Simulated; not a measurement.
# Two runs on SiO2

System: SiO2 (P6₄22, 9 atoms in the cell).
Method of the first run: DFT PBE, scalar-relativistic, plane waves, PAW, no spin polarisation.

The structure derives from a Materials Project entry. Text and figures count atoms from 1; the logs count them from 0 in places.

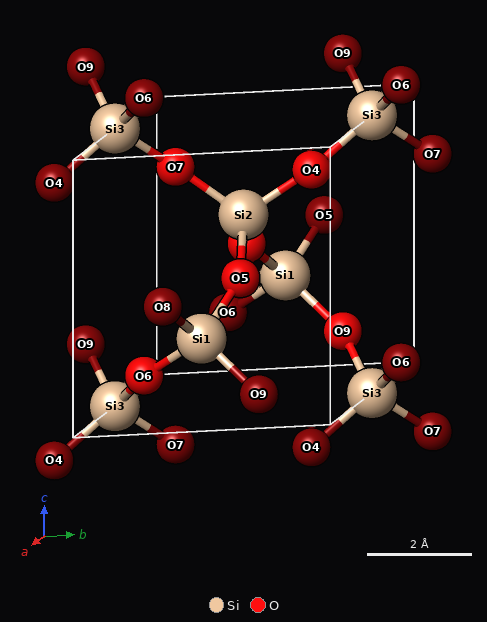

Figure 1. The input geometry (ball-and-stick view of the cell of the calculation, seen slightly off an axis; neighbours outside the cell are drawn fainter; atoms are numbered from 1 in the order of the input).

### The input, the first run
```yaml
crystal:
  lattice:
    - [5.0605222284, 0.0, 0.0]
    - [-2.5302611142, 4.3825408062, 0.0]
    - [0.0, 0.0, 5.54135331]
  atoms:
    - { symbol: Si, position: [0.0, 0.5, 0.3333333333] }
    - { symbol: Si, position: [0.5, 0.5, 0.6666666667] }
    - { symbol: Si, position: [0.5, 0.0, 0.0] }
    - { symbol: O, position: [0.58278926, 0.79139463, 0.8333333333] }
    - { symbol: O, position: [0.79139463, 0.58278926, 0.5] }
    - { symbol: O, position: [0.79139463, 0.20860537, 0.1666666667] }
    - { symbol: O, position: [0.41721074, 0.20860537, 0.8333333333] }
    - { symbol: O, position: [0.20860537, 0.41721074, 0.5] }
    - { symbol: O, position: [0.20860537, 0.79139463, 0.1666666667] }
basis:
  ecutwfc: 420
kpoints:
  mp_grid: { grid: [6, 6, 4] }
hamiltonian:
  xc: pbe
scf:
  occupations: { method: gaussian, width: 0.02 }
output:
  forces: true
  stress: true
  eigenvalues: true
relax:
  adjacent_minimum: "off"
  f_tol: 0.01
  max_steps: 60
  cell: { stress_tol: 0.05 }
```

Launched with:
```bash
dft run input.yaml --threads 2 --pin off --max-ram 5120MiB --backend cpu --events-out ev --progress --plain --runs-dir out
```

Hardware: 2 threads of Intel Xeon @ 2.50GHz (Skylake/Cascade Lake), 32 GiB of memory available, shared host.

### Output, shortened to warnings, some set-up lines, iterations and results (the first run)
```
Basis set: ecut = 420 eV, 2449 PW (Γ), exchange–correlation on 72×72×80 points (8 copies of the dense FFT grid, shifted against one another)
Symmetry: 12 space group operations
k-points: 21 of 144 (time reversal used)
Initial density: superposition of atomic densities (neutral atoms: chi_scale 0, normalization atom), corrected by the library's trained network
[...]
SCF iter   1: F=—  HF=-5322.137043 eV  |F-HF|=—  |Δ(HF+E_count)|=         —  Δρ=1.58e-3  dr2=1.89e-3  ethr=1.77e-3  ⟨swp⟩=7.0  Hψ=3741  notcnv=0  defer=3
SCF iter   2: F=—  HF=-5322.139544 eV  |F-HF|=—  |Δ(HF+E_count)|=   2.50e-3  Δρ=5.80e-4  dr2=1.78e-4  ethr=3.95e-6  ⟨swp⟩=3.0  Hψ=1711  notcnv=0  defer=44
SCF iter   3: F=—  HF=-5322.139953 eV  |F-HF|=—  |Δ(HF+E_count)|=   4.09e-4  Δρ=2.15e-4  dr2=3.33e-5  ethr=3.71e-7  ⟨swp⟩=3.0  Hψ=1227  notcnv=0  defer=44
SCF iter   4: F=—  HF=-5322.139970 eV  |F-HF|=—  |Δ(HF+E_count)|=   1.67e-5  Δρ=3.85e-5  dr2=1.52e-6  ethr=6.94e-8  ⟨swp⟩=2.0  Hψ=1087  notcnv=0  defer=44
SCF iter   5: F=—  HF=-5322.139971 eV  |F-HF|=—  |Δ(HF+E_count)|=   1.49e-6  Δρ=9.89e-6  dr2=1.38e-7  ethr=3.16e-9  ⟨swp⟩=3.0  Hψ=1351  notcnv=0  defer=44
[... 38 lines ...]
SCF iter   2: F=—  HF=-5322.192430 eV  |F-HF|=—  |Δ(HF+E_count)|=   6.77e-5  Δρ=5.11e-6  dr2=2.22e-8  ethr=1.19e-10  ⟨swp⟩=3.0  Hψ=1456  notcnv=0
SCF iter   3: F=—  HF=-5322.192430 eV  |F-HF|=—  |Δ(HF+E_count)|=   3.48e-8  Δρ=9.75e-7  dr2=1.42e-9  ethr=4.63e-11  ⟨swp⟩=2.9  Hψ=1322  notcnv=0
SCF iter   4: F=-5322.192430 eV  HF=-5322.192430 eV  |F-HF|=3.27e-10  |Δ(HF+E_count)|=   2.87e-9  Δρ=2.80e-7  dr2=6.81e-11  ethr=1.00e-12  ⟨swp⟩=3.9  Hψ=3159  notcnv=0
SCF 7 converged in 4 iterations: F = -5322.192430 eV  dr2 = 6.81e-11
relax step   7: F+E_penalty+E_count = -5322.19243024 eV  Δ(F+E_penalty+E_count) = -4.491e-4 eV  max|allowed force component| = 1.323e-4 eV/Å  Δτ_max = 0.0000 Å  P = +0.011 …
basis re-selected at this cell: Δ(F+E_penalty+E_count) = -4.491e-4 eV, ΔP = +0.004 GPa vs the last step (what re-selecting the basis moved, of the pressure what is left beyond the Pulay correction that the steps carried, after the strain that the cell walked since its last selection, with what the …
SCF converged after 4 iterations
Free energy (F): -5322.192430 eV
Harris-Foulkes:  -5322.192430 eV  (|F-HF|=3.27e-10)
Internal energy: -5322.192430 eV  (E = F + TS)
E sigma→0 (E₀):  -5322.192430 eV
Fermi energy:    4.414890 eV
--- Per-component energies (eV) ---
  E_band       = -250.257801
  E_kinetic    = 1204.576862
  E_local      = -3194.433960  (includes V_loc(G=0)·N_el)
  E_nonlocal   = 359.423987
  E_hartree    = 1159.703037
  E_xc         = -611.455131
  E_vxc        = -709.556933  (∫ρ·V_xc dr)
  E_paw        = -2493.639057  (= ΣΔE_a)
  E_vpaw       = -229.689451  (= ΣTr[D̂ρ^β])
  E_aug_tail   = 0.015600  (compensation charges beyond the density's cutoff)
  E_ewald      = -1746.383768
  E_smearing   = -0.000000  (= −TS)
  E_closure    = -0.000000  (closes the sum)
  Σ components = -5322.192430   (vs F -5322.192430, Δ=0.00e0)
--- Forces (eV/Å), atoms counted from 1 ---
  atom   1  Si     0.00000000    -0.00000000    -0.00000000
  atom   2  Si    -0.00000000     0.00000000     0.00000000
  atom   3  Si     0.00000000     0.00000000    -0.00000000
  atom   4  O     -0.00011456    -0.00006614     0.00000000
  atom   5  O     -0.00000000    -0.00013228    -0.00000000
  atom   6  O     -0.00011456     0.00006614     0.00000000
  atom   7  O      0.00011456     0.00006614    -0.00000000
  atom   8  O      0.00000000     0.00013228     0.00000000
  atom   9  O      0.00011456    -0.00006614    -0.00000000
  max |Σ_I F_I| component: 1.85e-17 eV/Å
--- Stress (GPa, compression-positive) ---
        0.010626      -0.000000       0.000000
        0.000000       0.010626      -0.000000
        0.000000       0.000000       0.010612
  P = ⅓ Tr σ = 0.0106 GPa (0.106 kbar)
--- Relaxed structure (5 steps of the walk, 5 accepted, 2 SCFs on fresh bases) ---
  F+E_penalty+E_count = -5322.19243024 eV   max|allowed force component| = 1.323e-4 eV/Å   (the final SCF, on the basis selected at the relaxed cell)
  cell:  # Å, volume = 126.0703 Å³
    - [5.105376687672169, -1.3068693760957027e-34, 1.6335867201196283e-35]
[...]
```

The second run used a changed input.

### The two runs side by side

| quantity | the first run | the second run |
| --- | --- | --- |
| outcome | converged | converged |
| free energy per atom (eV) | −591.3547 | −574.2269 |
| gap on the mesh (eV) | 5.55 | 5.50 |
| pressure (GPa) | 0.01 | 0.00 |
| volume per atom (Å³) | 14.01 | 13.50 |
| largest force (eV/Å) | 0.000 | 0.000 |
| SCF iterations | 34 | 38 |
| irreducible k-points | 21 | 21 |
| wall time (shared host) | 28 s | 31 s |

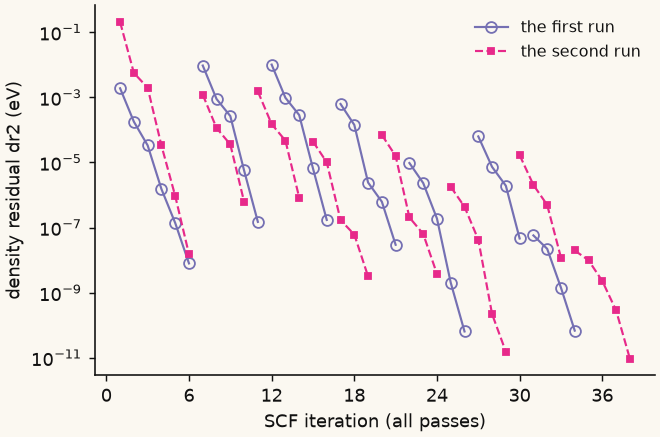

Figure 2. Convergence of the two runs: density residual dr2 against the SCF iteration. A break in a curve parts two SCF passes. The first run takes 34 iterations in all, and the second run takes 38.

Which change of the input explains these differences?

The change (lines with − go, lines with + come):
```diff
-  xc: pbe
+  xc: lda
```

The total energies belong to different methods, so their difference says nothing on which is more stable or more accurate. The gap on the mesh goes from 5.55 to 5.50 eV. The volume per atom goes from 14.01 to 13.50 Å³. The functional changes from PBE to LDA. The SCF takes 38 iterations over all geometry steps against 34.

### Output, shortened to warnings, some set-up lines, iterations and results (the second run)
```
Basis set: ecut = 420 eV, 2449 PW (Γ)
Symmetry: 12 space group operations
k-points: 21 of 144 (time reversal used)
Initial density: superposition of atomic densities (neutral atoms: chi_scale 0, normalization atom), corrected by the library's trained network
[...]
SCF iter   1: F=—  HF=-5168.094667 eV  |F-HF|=—  |Δ(HF+E_count)|=         —  Δρ=1.36e-2  dr2=2.04e-1  ethr=1.77e-3  ⟨swp⟩=7.2  Hψ=3760  notcnv=0  defer=2
SCF iter   2: F=—  HF=-5168.036433 eV  |F-HF|=—  |Δ(HF+E_count)|=   5.82e-2  Δρ=3.55e-3  dr2=5.59e-3  ethr=4.24e-4  ⟨swp⟩=2.3  Hψ=1373  notcnv=0  defer=44
SCF iter   3: F=—  HF=-5168.034899 eV  |F-HF|=—  |Δ(HF+E_count)|=   1.53e-3  Δρ=1.63e-3  dr2=1.97e-3  ethr=1.16e-5  ⟨swp⟩=2.5  Hψ=1175  notcnv=0  defer=44
SCF iter   4: F=—  HF=-5168.034286 eV  |F-HF|=—  |Δ(HF+E_count)|=   6.14e-4  Δρ=1.34e-4  dr2=3.31e-5  ethr=4.11e-6  ⟨swp⟩=2.0  Hψ=1121  notcnv=0  defer=44
SCF iter   5: F=—  HF=-5168.034304 eV  |F-HF|=—  |Δ(HF+E_count)|=   1.81e-5  Δρ=2.80e-5  dr2=9.34e-7  ethr=6.90e-8  ⟨swp⟩=2.9  Hψ=1175  notcnv=0  defer=44
[... 44 lines ...]
SCF iter   3: F=—  HF=-5168.042111 eV  |F-HF|=—  |Δ(HF+E_count)|=  6.20e-10  Δρ=1.59e-6  dr2=2.28e-9  ethr=2.06e-11  ⟨swp⟩=2.4  Hψ=1154  notcnv=0
SCF iter   4: F=—  HF=-5168.042111 eV  |F-HF|=—  |Δ(HF+E_count)|=   1.30e-9  Δρ=6.09e-7  dr2=2.86e-10  ethr=4.74e-12  ⟨swp⟩=3.0  Hψ=1042  notcnv=0
SCF iter   5: F=-5168.042111 eV  HF=-5168.042111 eV  |F-HF|=3.64e-12  |Δ(HF+E_count)|=  3.46e-11  Δρ=9.27e-8  dr2=9.48e-12  ethr=1.00e-12  ⟨swp⟩=5.0  Hψ=2478  notcnv=0
SCF 8 converged in 5 iterations: F = -5168.042111 eV  dr2 = 9.48e-12
relax step   8: F+E_penalty+E_count = -5168.04211105 eV  Δ(F+E_penalty+E_count) = +2.898e-4 eV  max|allowed force component| = 5.476e-5 eV/Å  Δτ_max = 0.0000 Å  P = -0.004 …
basis re-selected at this cell: Δ(F+E_penalty+E_count) = +2.898e-4 eV, ΔP = -0.002 GPa vs the last step (what re-selecting the basis moved, of the pressure what is left beyond the Pulay correction that the steps carried, after the strain that the cell walked since its last selection, with what the …
SCF converged after 5 iterations
Free energy (F): -5168.042111 eV
Harris-Foulkes:  -5168.042111 eV  (|F-HF|=3.64e-12)
Internal energy: -5168.042111 eV  (E = F + TS)
E sigma→0 (E₀):  -5168.042111 eV
Fermi energy:    4.366208 eV
--- Per-component energies (eV) ---
  E_band       = -253.277159
  E_kinetic    = 1203.010774
  E_local      = -3166.222356  (includes V_loc(G=0)·N_el)
  E_nonlocal   = 376.954579
  E_hartree    = 1138.436336
  E_xc         = -602.160198
  E_vxc        = -704.654807  (∫ρ·V_xc dr)
  E_paw        = -2349.813487  (= ΣΔE_a)
  E_vpaw       = -239.254098  (= ΣTr[D̂ρ^β])
  E_aug_tail   = 0.016037  (compensation charges beyond the density's cutoff)
  E_ewald      = -1769.098317
  E_core_change = 0.834521  (= ΣΔE_core)
  E_smearing   = -0.000000  (= −TS)
  E_closure    = 0.000000  (closes the sum)
  Σ components = -5168.042111   (vs F -5168.042111, Δ=0.00e0)
--- Forces (eV/Å), atoms counted from 1 ---
  atom   1  Si    -0.00000000    -0.00000000     0.00000000
  atom   2  Si     0.00000000     0.00000000    -0.00000000
  atom   3  Si     0.00000000    -0.00000000     0.00000000
  atom   4  O      0.00004743     0.00002738    -0.00000000
  atom   5  O     -0.00000000     0.00005476     0.00000000
  atom   6  O      0.00004743    -0.00002738    -0.00000000
  atom   7  O     -0.00004743    -0.00002738     0.00000000
  atom   8  O     -0.00000000    -0.00005476     0.00000000
  atom   9  O     -0.00004743     0.00002738     0.00000000
  max |Σ_I F_I| component: 1.45e-17 eV/Å
--- Stress (GPa, compression-positive) ---
       -0.005644      -0.000000      -0.000000
        0.000000      -0.005644       0.000000
       -0.000000       0.000000      -0.000697
  P = ⅓ Tr σ = -0.0040 GPa (-0.040 kbar)
--- Relaxed structure (6 steps of the walk, 6 accepted, 2 SCFs on fresh bases) ---
  F+E_penalty+E_count = -5168.04211105 eV   max|allowed force component| = 5.476e-5 eV/Å   (the final SCF, on the basis selected at the relaxed cell)
  cell:  # Å, volume = 121.4755 Å³
[...]
```
